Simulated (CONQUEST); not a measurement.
## Run report: LiCl, single-point calculation

LiCl (4 atoms in the cell), computed with Kohn-Sham DFT of a periodic cell, PBEsol, PseudoDojo NC PBEsol, no spin polarisation (CONQUEST 1.3).

The structure derives from an entry of the Crystallography Open Database.

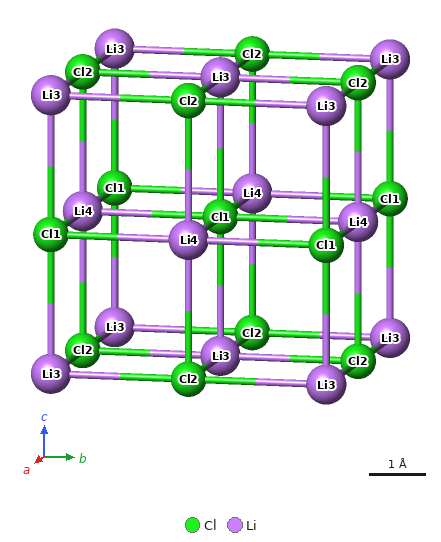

Figure 1. The structure (ball-and-stick view of the cell 2 times as large as that of the calculation, set on its symmetry axes, seen slightly off an axis; atoms are numbered from 1 in the order of the input). Near neighbours in the crystal (not all of them lie inside the picture): Cl has 6 Li at 2.56 Å; Li has 6 Cl at 2.56 Å.

## Results in brief

| quantity | value |
| --- | --- |
| outcome | converged |
| space group (tolerance 0.01 Å) | Fm-3m (225) |
| electrons treated | 20 |
| free energy | −1286.5806 eV |
| Fermi energy | −5.597 eV |
| gap on the k-point mesh | 6.29 eV |
| pressure | −0.85 GPa |
| largest force (length of the vector) | under 0.001 eV/Å |
| hardware | 1 thread of AMD EPYC 7571, 32 GiB of memory available, shared host |
| wall time | 97 s |
| peak memory | 0.47 GiB |

## Input file
```
IO.Title LiCl
IO.Coordinates coords.dat
IO.FractionalAtomicCoords T
IO.Iprint 2
IO.Iprint_init 1
General.NumberOfSpecies 2
General.PseudopotentialType hamann
AtomMove.TypeOfRun static
AtomMove.FullStress T
Grid.GridCutoff 120
DM.SolutionMethod diagon
Diag.MPMesh T
Diag.GammaCentred T
Diag.MPMeshX 7
Diag.MPMeshY 7
Diag.MPMeshZ 5
Diag.kT 0.00183747
minE.SCTolerance 1e-6
SC.MaxIters 100
IO.AtomChargeOutput T
IO.DumpChargeDensity T
IO.DumpESPot T
%block ChemicalSpeciesLabel
1 35.450 Cl
2 6.940 Li
%endblock
```

Launched with:
```bash
OMP_NUM_THREADS=1 Conquest
```

## Output
```
Simulation cell dimensions:     6.8543 a0 x     6.8543 a0 x     9.6934 a0

      Atomic coordinates (a0)
         Atom         X         Y         Z  Species
            1    0.0000    0.0000    4.8467        1
            2    3.4271    3.4271    0.0000        1
            3    0.0000    0.0000    0.0000        2
            4    3.4271    3.4271    4.8467        2

         Monkhorst-Pack mesh:   7 x   7 x   5 gamma-centred
        This calculation includes non-local pseudopotentials,
         with a maximum core radius of     10.20098956

    Job title: LiCl
    Job to be run: static calculation

    Ground state search:
      Support functions represented with PAO basis
      1:1 PAO to SF mapping
      Non-spin-polarised electrons
      Solving for the K matrix using diagonalisation
      Using Fermi-Dirac smearing

    Integration grid size:     36 x   36 x   48

    Integration grid spacing:  0.190 a0 x 0.190 a0 x 0.202 a0

    Number of species:  2
    --------------------------------------------------------
    |   #  mass (au)  Charge (e)  SF Rad (a0)  NSF  Label  |
    --------------------------------------------------------
    |   1     35.450       7.000        5.856   13  Cl     |
    |   2      6.940       3.000       10.501    6  Li     |
    --------------------------------------------------------
          SCF tolerance:                 0.00000100
          SCF iterations:               100

    LibXC version:  6. 2. 2
    Using the GGA functional Perdew, Burke & Ernzerhof SOL
    Using the GGA functional Perdew, Burke & Ernzerhof SOL

           radial cut-off to be used is taken to be max PAO cut-off radius for this species:    5.590663

           greatest ang. mom. for making density from PAOs:  2

           radial cut-off to be used is taken to be max PAO cut-off radius for this species:   10.200990

           greatest ang. mom. for making density from PAOs:  1
    Minimum blocs/proc is      972. Maximum blocs/proc is      972
    set_atom_dens: In set_atomic_density, electrons :      20.000000000000
 matrix_size & matrix_size_padH =           38          38

    Screened ion int: energy:     -31.769816203353 Ha

    new_SC_potl: Starting.  Tolerance:  0.10000E-05

    PulayMixSC: Starting Pulay mixing, A_up =  0.500 A_dn =  0.500
    PulayMixSC: Spin non-polarised calculation.
          Harris-Foulkes Energy            :       -47.282189075700899 Ha
          (TS=0 as O(N) or entropic contribution is negligible)
          DFT Total Energy                 :       -47.279699577175947 Ha
          Total number of electrons        :        20.000000000000409
    PulayMixSC: Pulay iteration     1 residual:              0.16913E-02
          Harris-Foulkes Energy            :       -47.280880574525625 Ha
          (TS=0 as O(N) or entropic contribution is negligible)
          DFT Total Energy                 :       -47.280947449729261 Ha
          Total number of electrons        :        20.000000061794992
    PulayMixSC: Pulay iteration     2 residual:              0.75868E-03
          Harris-Foulkes Energy            :       -47.280943349435901 Ha
          (TS=0 as O(N) or entropic contribution is negligible)
          DFT Total Energy                 :       -47.280962352039381 Ha
          Total number of electrons        :        20.000000009069765
    PulayMixSC: Pulay iteration     3 residual:              0.25903E-03
          Harris-Foulkes Energy            :       -47.280964322447737 Ha
          (TS=0 as O(N) or entropic contribution is negligible)
          DFT Total Energy                 :       -47.280964553645084 Ha
          Total number of electrons        :        20.000000360195774
    PulayMixSC: Pulay iteration     4 residual:              0.21653E-04
          Harris-Foulkes Energy            :       -47.280964578747287 Ha
          (TS=0 as O(N) or entropic contribution is negligible)
          DFT Total Energy                 :       -47.280964571889271 Ha
          Total number of electrons        :        20.000000779320114
    PulayMixSC: Pulay iteration     5 residual:              0.18557E-05
          Harris-Foulkes Energy            :       -47.280964576017510 Ha
          (TS=0 as O(N) or entropic contribution is negligible)
          DFT Total Energy                 :       -47.280964574488948 Ha
          Total number of electrons        :        20.000000783775189
    PulayMixSC: Pulay iteration     6 residual:              0.84335E-06
    PulayMixSC: Reached SCF tolerance of  0.84335E-06 after      6 iterations
      | Number of electrons      =        20.000001
      |* band energy as 2Tr[K.H] =       -15.408237137819089 Ha
      |  screened ion-ion energy =       -31.769816203352981 Ha
      |  Ha correction           =        -0.064829359491157 Ha
      |  XC correction           =        -0.038085987688178 Ha
      |* Harris-Foulkes energy   =       -47.280964576017510 Ha
      |* DFT total energy        =       -47.280964574488948 Ha
      |  estimated accuracy      =        -0.000000001528562 Ha

    force: Forces on atoms (Ha/a0)
    force:  Atom   X              Y              Z
    force:     1  -0.0000000000  -0.0000000000   0.0000000000
    force:     2   0.0000000000   0.0000000000   0.0000000000
    force:     3  -0.0000000000  -0.0000000000  -0.0000000000
    force:     4  -0.0000000000  -0.0000000000   0.0000000000

    force: Maximum force :        0.00000000(Ha/a0) on atom         2 in z direction
    force: Force Residual:        0.00000000 Ha/a0
    force: Total stress:          0.81780355     0.00000000     0.00000000 GPa
                             0.00000000     0.81780355     0.00000000
                             0.00000000     0.00000000     0.92430854
    force: Average pressure:     -0.85330521 GPa

    force: Finished force
    get_E_and_F: Change in energy during last step of electronic optimisation:  0.27298E-08

    BIBLIOGRAPHY: Please consider citing the following references in the conquest.bib file

    CONQUEST:         Bowler2002pt, Miyazaki2004, Nakata2020
    Basis:            Bowler2019
    DM:               Bowler:2006xr
    Pseudopotentials: Hamann2013, Bowler2019
    XC references from LibXC:
```

## File coords.dat
```
    6.8542870767     0.0000000000     0.0000000000
    0.0000000000     6.8542870767     0.0000000000
    0.0000000000     0.0000000000     9.6934257453
4
  0.0000000000   0.0000000000   0.5000000000 1 T T T
  0.5000000000   0.5000000000   0.0000000000 1 T T T
  0.0000000000   0.0000000000   0.0000000000 2 T T T
  0.5000000000   0.5000000000   0.5000000000 2 T T T
```

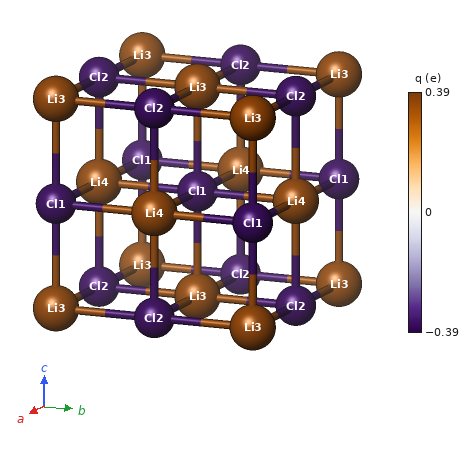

Figure 2. Mulliken charges, as the colour of each atom (ball-and-stick view of the cell 2 times as large as that of the calculation, set on its symmetry axes, seen slightly off an axis; atoms are numbered from 1 in the order of the input). By element: Cl −0.37 and Li +0.37 e.
